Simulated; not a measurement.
# Run report: Mg₈GaO₈, nudged elastic band (part 1 of 3)

- system: Mg₈GaO₈ (defect cell, 17 atoms in the cell)
- method: DFT PBE-D3(BJ), scalar-relativistic, plane waves, PAW, PAW set soft_1, spin-polarised

The structure derives from an entry of the Crystallography Open Database. It belongs to a series of runs on one base structure; here: band between the two ends. Figures and captions count atoms from 1; the log counts them from 0 in places.

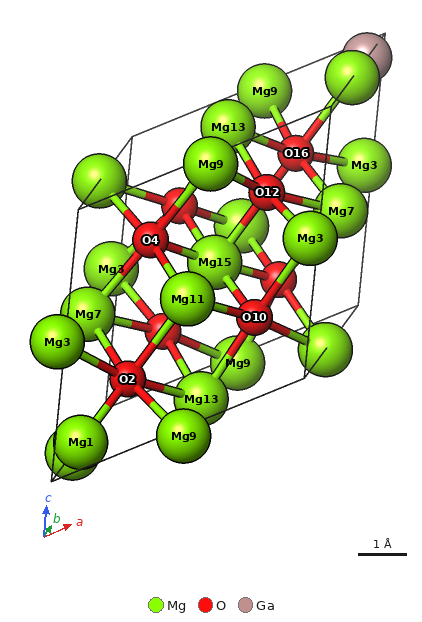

Fig. 1: The structure as given in the input (ball-and-stick view of the cell of the calculation, seen slightly off an axis; atoms are numbered from 1 in the order of the input). An atom can appear more than once, as a periodic image.

**Input**
```yaml
crystal:
  lattice:
    - [0.0, 4.2081, 4.2081]
    - [4.2081, 0.0, 4.2081]
    - [4.2081, 4.2081, 0.0]
  atoms:
    - { symbol: Mg, position: [0.08764276, 0.08800155, 0.08796742] }
    - { symbol: O, position: [0.22888362, 0.22927763, 0.22924773] }
    - { symbol: Mg, position: [-0.02721712, -0.02685677, 0.53191425] }
    - { symbol: O, position: [0.26012546, 0.2605553, 0.72013873] }
    - { symbol: Mg, position: [-0.02721332, 0.5319456, -0.0268792] }
    - { symbol: O, position: [0.26012188, 0.72017105, 0.26052585] }
    - { symbol: Mg, position: [-0.01268862, 0.48931727, 0.48928887] }
    - { symbol: O, position: [0.27794242, 0.716436, 0.71640646], spin: -0.06 }
    - { symbol: Mg, position: [0.53159485, -0.02682795, -0.02685272] }
    - { symbol: O, position: [0.71979689, 0.26050565, 0.26047981] }
    - { symbol: Mg, position: [0.48892748, -0.01228782, 0.48929735] }
    - { symbol: O, position: [0.71607552, 0.27828254, 0.71643498], spin: -0.06 }
    - { symbol: Mg, position: [0.48892673, 0.48932543, -0.01231614] }
    - { symbol: O, position: [0.71607727, 0.71646579, 0.27825314], spin: -0.06 }
    - { symbol: Mg, position: [0.48910089, 0.48944019, 0.48940939] }
    - { symbol: O, position: [0.73206561, 0.73247575, 0.73245279], spin: -0.05 }
    - { symbol: Ga, position: [0.94541809, 0.94572399, 0.94568047], spin: -0.09 }
magnetization:
  spin_polarized: true
basis:
  ecutwfc: 420.0
kpoints:
  mp_grid: { grid: [3, 3, 3] }
hamiltonian:
  xc: pbe
  dispersion: d3bj
  pseudopotentials: { kind: paw, paw: { folder: soft_1 } }
scf:
  occupations: { method: fermi_dirac, width: 0.05 }
  lower_state_search: "off"
neb:
  images: 6
  f_tol: 0.05
  max_iterations: 19
  order_check: false
  climbing: immediate
  final_atoms:
    - { symbol: Mg, position: [-0.03178138, 0.02728156, 0.02728676] }
    - { symbol: O, position: [0.22181918, 0.28393979, 0.28395096] }
    - { symbol: Mg, position: [0.01102731, 0.01254048, 0.51114257] }
    - { symbol: O, position: [0.23973636, 0.28028448, 0.73981668] }
    - { symbol: Mg, position: [0.01102553, 0.51113569, 0.0125494] }
    - { symbol: O, position: [0.2397218, 0.73980457, 0.28030543] }
    - { symbol: Mg, position: [0.01080232, 0.51092801, 0.51094993] }
    - { symbol: O, position: [0.27103289, 0.77114804, 0.77116553] }
    - { symbol: Mg, position: [0.41229492, -0.08756929, -0.08754098] }
    - { symbol: O, position: [0.7678747, 0.26796783, 0.26796511] }
    - { symbol: Mg, position: [0.52720609, 0.02730749, 0.46837246] }
    - { symbol: O, position: [0.78380792, 0.28391277, 0.72195926] }
    - { symbol: Mg, position: [0.52720002, 0.46834886, 0.02729685] }
    - { symbol: O, position: [0.78381474, 0.72194233, 0.28393632] }
    - { symbol: Mg, position: [0.51243631, 0.51113617, 0.5111395] }
    - { symbol: O, position: [0.78015925, 0.73984005, 0.73984559] }
    - { symbol: Ga, position: [0.55449773, 1.05467542, 1.0547366] }
```

Launched with:
```bash
dft run input.yaml --threads 4 --pin off --max-ram 10240MiB --backend cpu --events-out ev --progress --plain --runs-dir out
```

**Log**
```
Warning: neb: disabling space-group detection — the band's intermediate images generally break the endpoint symmetry, so no spatial operation reduces the k-mesh or symmetrises the density, except that a semilocal band can use its path's symmetry ahead of convergence; time reversal is kept, so that k and −k are solved as one point where they differ and the mesh holds both, and exact exchange and, on two spinor components, a DFT+U term hold to it where the run has them: on two components no moment then forms, and a state that bears one, which a typed moment (crystal.atoms[].spin; refused beside efield: under a hybrid functional) reaches, can lie lower, under hf by electronvolts; crystal.symmetry.detect: false (a key that needs symmetry detection or time reversal refuses this as the deck is read) with time_reversal: false beside it drops time reversal too
Engine: dft, aarch64-unknown-linux-gnu
Pseudopotentials: kind: paw
Pseudopotential: Mg, paw, valence charge 10, recommended cutoff 420 eV (normal), [file]
Pseudopotential: O, paw, valence charge 6, recommended cutoff 420 eV (normal), [file]
Pseudopotential: Ga, paw, valence charge 13, recommended cutoff 420 eV (normal), [file]
Functional definition: PBE
  parameter kappa = 0.804
  parameter beta = 0.06672455060314922
  exchange = pbe_x(kappa = kappa, mu = beta*pi^2/3)
  correlation = pbe_c(beta = beta)
parallel-image band execution: 4 concurrent image workers
NEB image 0
Crystal: 17 atoms, lattice volume = 149.035 Å³
Basis set: ecut = 420 eV, 2891 PW (Γ), exchange–correlation on 80×80×80 points (8 copies of the dense FFT grid, shifted against one another)
Bands: 88, of which v1, the nominal top of the filled ones, is band 71 counted from 1 (70 counted from 0)
Symmetry: 1 space group operations
k-points: 14 of 27 (time reversal used)
Non-local potential: Mg, projectors of the file, l = 0: 3, l = 1: 2, l = 2: 1
Non-local potential: O, projectors of the file, l = 0: 2, l = 1: 2, l = 2: 1
Non-local potential: Ga, projectors of the file, l = 0: 2, l = 1: 2, l = 2: 3, l = 3: 1
PAW form: soft (Blöchl's): semilocal exchange-correlation on the pseudo side does not see the compensation charge
PAW one-centre angular grid: Mg, 110 points (default); XC on 64 Gauss nodes
PAW one-centre angular grid: O, 110 points (default); XC on 64 Gauss nodes
PAW one-centre angular grid: Ga, 590 points (default); XC on 64 Gauss nodes
Initial density: superposition of atomic densities (chi_scale 0.1, normalization cell, long waves kept (reshape's long-wave potential 0.11 eV rms))
Starting moments: Σ|m| = 0.32 μB on 5 of 17 sites
Initial wavefunctions: pseudopotential atomic-orbital guess
Functional: x = pbe(κ = 0.804, μ = 0.2195149727645171), c = pbe(β = 0.06672455060314922)
SCF iter   1: F=—  HF=-23728.002753 eV  |F-HF|=—  |Δ(HF+E_count)|=         —  Δρ=3.99e-2 (↑3.99e-2 ↓3.82e-2)  dr2=9.43e0  dr2_m=2.24e-2  M=-0.065 μB ∫|m|=0.092 μB  β_m=0.30  ethr=3.10e-3  ⟨swp⟩=6.1  Hψ=10077  notcnv=0  defer=77
preconditioner: auto → Kerker (q_TF=auto, 2.703 Å⁻¹)  [metal: Δε(μ)=0.108 eV  Ē_g=16.687 eV  σ=0.050 eV  W_gap=0.43  n_scr=58 (ndim 8)  ℏωp=26.7 eV  f_vac=0.000  D(μ)=2.71/eV (n_scr^D=14)]
spin=Collinear: Kerker preconditioning applied to the charge; magnetization (m = ρ↑ − ρ↓) channel mixes plain (no charge-response kernel on spin).
SCF iter   2: F=—  HF=-23727.181257 eV  |F-HF|=—  |Δ(HF+E_count)|=   8.21e-1  Δρ=2.85e-2 (↑2.85e-2 ↓2.75e-2)  dr2=5.80e0  dr2_m=1.14e-2  M=-0.070 μB ∫|m|=0.090 μB  β_m=0.30  ethr=3.10e-3  ⟨swp⟩=2.0  Hψ=3030  notcnv=0  defer=302
SCF iter   3: F=—  HF=-23726.440321 eV  |F-HF|=—  |Δ(HF+E_count)|=   7.41e-1  Δρ=1.06e-2 (↑1.06e-2 ↓1.05e-2)  dr2=9.87e-1  dr2_m=5.98e-3  M=-0.076 μB ∫|m|=0.091 μB  β_m=0.30  ethr=3.10e-3  ⟨swp⟩=3.0  Hψ=4368  notcnv=0  defer=302
SCF iter   4: F=—  HF=-23726.091512 eV  |F-HF|=—  |Δ(HF+E_count)|=   3.49e-1  Δρ=6.70e-3 (↑6.41e-3 ↓6.70e-3)  dr2=2.12e-1  dr2_m=3.12e-3  M=-0.082 μB ∫|m|=0.095 μB  β_m=0.30  ethr=7.00e-4  ⟨swp⟩=2.6  Hψ=3982  notcnv=0  defer=278
SCF iter   5: F=—  HF=-23726.087449 eV  |F-HF|=—  |Δ(HF+E_count)|=   4.06e-3  Δρ=4.44e-3 (↑3.91e-3 ↓4.44e-3)  dr2=1.10e-1  dr2_m=1.61e-3  M=-0.092 μB ∫|m|=0.103 μB  β_m=0.30  ethr=1.50e-4  ⟨swp⟩=2.2  Hψ=4309  notcnv=0  defer=278
SCF iter   6: F=—  HF=-23726.098210 eV  |F-HF|=—  |Δ(HF+E_count)|=   1.08e-2  Δρ=2.11e-3 (↑1.60e-3 ↓2.11e-3)  dr2=2.31e-2  dr2_m=8.64e-4  M=-0.105 μB ∫|m|=0.114 μB  β_m=0.30  ethr=7.79e-5  ⟨swp⟩=2.2  Hψ=4138  notcnv=0  defer=278
SCF iter   7: F=—  HF=-23726.087086 eV  |F-HF|=—  |Δ(HF+E_count)|=   1.11e-2  Δρ=1.37e-3 (↑1.37e-3 ↓1.07e-3)  dr2=6.69e-3  dr2_m=5.22e-4  M=-0.119 μB ∫|m|=0.127 μB  β_m=0.30  ethr=1.64e-5  ⟨swp⟩=2.1  Hψ=4333  notcnv=0  defer=275
SCF iter   8: F=—  HF=-23726.087538 eV  |F-HF|=—  |Δ(HF+E_count)|=   4.53e-4  Δρ=1.02e-3 (↑1.02e-3 ↓7.08e-4)  dr2=2.84e-3  dr2_m=4.00e-4  M=-0.135 μB ∫|m|=0.144 μB  β_m=1.00  ethr=4.74e-6  ⟨swp⟩=2.1  Hψ=4000  notcnv=0  defer=272
SCF iter   9: F=—  HF=-23726.089409 eV  |F-HF|=—  |Δ(HF+E_count)|=   1.87e-3  Δρ=7.85e-4 (↑7.52e-4 ↓7.85e-4)  dr2=5.54e-4  dr2_m=6.34e-4  M=-0.196 μB ∫|m|=0.205 μB  β_m=1.00  ethr=2.02e-6  ⟨swp⟩=2.0  Hψ=3353  notcnv=0  defer=272
SCF iter  10: F=—  HF=-23726.091529 eV  |F-HF|=—  |Δ(HF+E_count)|=   2.12e-3  Δρ=9.06e-4 (↑8.90e-4 ↓9.06e-4)  dr2=1.40e-4  dr2_m=1.07e-3  M=-0.273 μB ∫|m|=0.286 μB  β_m=1.00  ethr=3.93e-7  ⟨swp⟩=2.0  Hψ=4181  notcnv=0  defer=272
SCF iter  11: F=—  HF=-23726.095325 eV  |F-HF|=—  |Δ(HF+E_count)|=   3.80e-3  Δρ=1.03e-3 (↑9.97e-4 ↓1.03e-3)  dr2=8.48e-5  dr2_m=1.38e-3  M=-0.360 μB ∫|m|=0.376 μB  β_m=1.00  ethr=9.95e-8  ⟨swp⟩=3.0  Hψ=4685  notcnv=0  defer=272
SCF iter  12: F=—  HF=-23726.100327 eV  |F-HF|=—  |Δ(HF+E_count)|=   5.00e-3  Δρ=1.25e-3 (↑1.19e-3 ↓1.25e-3)  dr2=7.38e-5  dr2_m=2.01e-3  M=-0.466 μB ∫|m|=0.486 μB  β_m=1.00  ethr=6.02e-8  ⟨swp⟩=3.0  Hψ=4926  notcnv=0  defer=272
SCF iter  13: F=—  HF=-23726.108241 eV  |F-HF|=—  |Δ(HF+E_count)|=   7.91e-3  Δρ=1.71e-3 (↑1.58e-3 ↓1.71e-3)  dr2=9.76e-5  dr2_m=3.65e-3  M=-0.615 μB ∫|m|=0.637 μB  β_m=1.00  ethr=5.24e-8  ⟨swp⟩=3.0  Hψ=5045  notcnv=0  defer=272
SCF iter  14: F=—  HF=-23726.121541 eV  |F-HF|=—  |Δ(HF+E_count)|=   1.33e-2  Δρ=1.97e-3 (↑1.56e-3 ↓1.97e-3)  dr2=5.59e-4  dr2_m=4.10e-3  M=-0.767 μB ∫|m|=0.793 μB  β_m=1.00  ethr=5.24e-8  ⟨swp⟩=3.2  Hψ=5349  notcnv=0  defer=272
SCF iter  15: F=—  HF=-23726.133367 eV  |F-HF|=—  |Δ(HF+E_count)|=   1.18e-2  Δρ=1.45e-3 (↑1.02e-3 ↓1.45e-3)  dr2=6.87e-4  dr2_m=1.93e-3  M=-0.864 μB ∫|m|=0.896 μB  β_m=0.30  ethr=5.24e-8  ⟨swp⟩=3.2  Hψ=5193  notcnv=0  defer=272
Mixer restart at iter 15: flushing history
spin-set hold released at iteration 15 (site moments' squared step at or under half its running peak, from the soft ceiling on): the magnetisation degrees of freedom join the quasi-Newton model from the next iteration; the mixer history was flushed
SCF iter  16: F=—  HF=-23726.135601 eV  |F-HF|=—  |Δ(HF+E_count)|=   2.23e-3  Δρ=1.25e-3 (↑9.13e-4 ↓1.25e-3)  dr2=4.60e-4  dr2_m=1.49e-3  M=-0.880 μB ∫|m|=0.914 μB  β_m=0.52  ethr=5.24e-8  ⟨swp⟩=2.1  Hψ=4084  notcnv=0  defer=272
SCF iter  17: F=—  HF=-23726.140435 eV  |F-HF|=—  |Δ(HF+E_count)|=   4.83e-3  Δρ=4.52e-4 (↑3.18e-4 ↓4.52e-4)  dr2=1.34e-4  dr2_m=1.87e-4  M=-0.930 μB ∫|m|=0.972 μB  β_m=0.71  ethr=5.24e-8  ⟨swp⟩=3.1  Hψ=5002  notcnv=0  defer=272
SCF iter  18: F=—  HF=-23726.140979 eV  |F-HF|=—  |Δ(HF+E_count)|=   5.43e-4  Δρ=8.68e-5 (↑8.68e-5 ↓6.62e-5)  dr2=2.25e-5  dr2_m=4.64e-6  M=-0.947 μB ∫|m|=0.994 μB  β_m=0.82  ethr=5.24e-8  ⟨swp⟩=3.0  Hψ=4073  notcnv=0  defer=272
SCF iter  19: F=—  HF=-23726.141013 eV  |F-HF|=—  |Δ(HF+E_count)|=   3.46e-5  Δρ=2.90e-5 (↑2.81e-5 ↓2.90e-5)  dr2=8.23e-6  dr2_m=5.13e-7  M=-0.950 μB ∫|m|=0.997 μB  β_m=0.91  ethr=1.60e-8  ⟨swp⟩=2.0  Hψ=3609  notcnv=0  defer=272
SCF iter  20: F=—  HF=-23726.141013 eV  |F-HF|=—  |Δ(HF+E_count)|=   7.20e-8  Δρ=1.87e-5 (↑1.87e-5 ↓1.71e-5)  dr2=2.15e-6  dr2_m=1.18e-7  M=-0.951 μB ∫|m|=0.999 μB  β_m=0.83  ethr=5.84e-9  ⟨swp⟩=2.0  Hψ=3357  notcnv=0  defer=272
SCF iter  21: F=—  HF=-23726.141012 eV  |F-HF|=—  |Δ(HF+E_count)|=   9.39e-7  Δρ=1.22e-5 (↑1.05e-5 ↓1.22e-5)  dr2=6.91e-7  dr2_m=9.95e-8  M=-0.951 μB ∫|m|=0.999 μB  β_m=0.81  ethr=1.52e-9  ⟨swp⟩=2.0  Hψ=3047  notcnv=0  defer=272
SCF iter  22: F=—  HF=-23726.141012 eV  |F-HF|=—  |Δ(HF+E_count)|=   4.95e-8  Δρ=4.73e-6 (↑4.73e-6 ↓3.29e-6)  dr2=1.55e-7  dr2_m=5.88e-9  M=-0.951 μB ∫|m|=0.998 μB  β_m=0.86  ethr=4.90e-10  ⟨swp⟩=2.0  Hψ=3158  notcnv=0  defer=272
iter 23 did not close the SCF: its close was put off for a magnetic moment that had not settled (scf_convergence_deferred on its scf_iter line)
SCF iter  23: F=-23726.141012 eV  HF=-23726.141012 eV  |F-HF|=1.86e-8  |Δ(HF+E_count)|=   1.80e-8  Δρ=2.62e-6 (↑1.93e-6 ↓2.62e-6)  dr2=2.98e-8  dr2_m=2.25e-9  M=-0.951 μB ∫|m|=0.998 μB  β_m=0.89  ethr=7.09e-11  ⟨swp⟩=4.0  Hψ=6742  notcnv=0
SCF iter  24: F=-23726.141012 eV  HF=-23726.141012 eV  |F-HF|=1.39e-9  |Δ(HF+E_count)|=   7.36e-9  Δρ=5.96e-7 (↑5.96e-7 ↓5.69e-7)  dr2=3.28e-9  dr2_m=8.10e-11  M=-0.951 μB ∫|m|=0.998 μB  ethr=2.12e-11  ⟨swp⟩=2.0  Hψ=6649  notcnv=0
SCF 1 converged in 24 iterations: F = -23726.141012 eV  dr2 = 3.28e-9
[...]
  greatest PAW one-centre occupation: 1.001 electrons in one spin orbital (limit 2), on the Mg atom at site 0 (counted from 0), in its partial waves of l = 1
NSCF: frozen V_eff on 14 k-points
NEB image 7
Initial density: superposition of atomic densities (chi_scale 0.1, normalization cell, long waves kept (reshape's long-wave potential 0.12 eV rms))
preconditioner: auto → Kerker (q_TF=auto, 2.703 Å⁻¹)  [metal: Δε(μ)=0.123 eV  Ē_g=16.685 eV  σ=0.050 eV  W_gap=0.48  n_scr=58 (ndim 8)  ℏωp=26.7 eV  f_vac=0.000  D(μ)=2.71/eV (n_scr^D=14)]
spin=Collinear: Kerker preconditioning applied to the charge; magnetization (m = ρ↑ − ρ↓) channel mixes plain (no charge-response kernel on spin).
Mixer restart at iter 23: flushing history
spin-set hold released at iteration 23 (site moments' squared step at or under half its running peak, from the soft ceiling on): the magnetisation degrees of freedom join the quasi-Newton model from the next iteration; the mixer history was flushed
  greatest PAW one-centre occupation: 1.001 electrons in one spin orbital (limit 2), on the Mg atom at site 8 (counted from 0), in its partial waves of l = 1
NSCF: frozen V_eff on 14 k-points
NEB end point (image 0): max|allowed force component| = 9.460e-3 eV/Å (the criterion of neb.relax_end_points is 1.000e-2)
NEB end point (image 7): max|allowed force component| = 4.237e-3 eV/Å (the criterion of neb.relax_end_points is 1.000e-2)
NEB image 1
preconditioner: auto → Kerker (q_TF=auto, 2.703 Å⁻¹)  [metal: Δε(μ)=0.095 eV  Ē_g=16.753 eV  σ=0.050 eV  W_gap=0.39  n_scr=58 (ndim 8)  ℏωp=26.7 eV  f_vac=0.000  D(μ)=2.37/eV (n_scr^D=14)]
spin=Collinear: Kerker preconditioning applied to the charge; magnetization (m = ρ↑ − ρ↓) channel mixes plain (no charge-response kernel on spin).
Mixer restart at iter 19: flushing history
spin-set hold released at iteration 19 (site moments' squared step at or under half its running peak, from the soft ceiling on): the magnetisation degrees of freedom join the quasi-Newton model from the next iteration; the mixer history was flushed
NEB image 2
preconditioner: auto → Kerker (q_TF=auto, 2.703 Å⁻¹)  [metal: Δε(μ)=0.074 eV  Ē_g=16.788 eV  σ=0.050 eV  W_gap=0.33  n_scr=58 (ndim 8)  ℏωp=26.7 eV  f_vac=0.000  D(μ)=2.74/eV (n_scr^D=14)]
spin=Collinear: Kerker preconditioning applied to the charge; magnetization (m = ρ↑ − ρ↓) channel mixes plain (no charge-response kernel on spin).
Mixer restart at iter 18: flushing history
spin-set hold released at iteration 18 (site moments' squared step at or under half its running peak, from the soft ceiling on): the magnetisation degrees of freedom join the quasi-Newton model from the next iteration; the mixer history was flushed
```

The PBE-D3(BJ) path search behind this (17 atoms in its input) took 15 min (wall time) on 4 threads of Arm Neoverse V2, with a peak memory of 2 GiB. The host was shared, and the program was a development build.
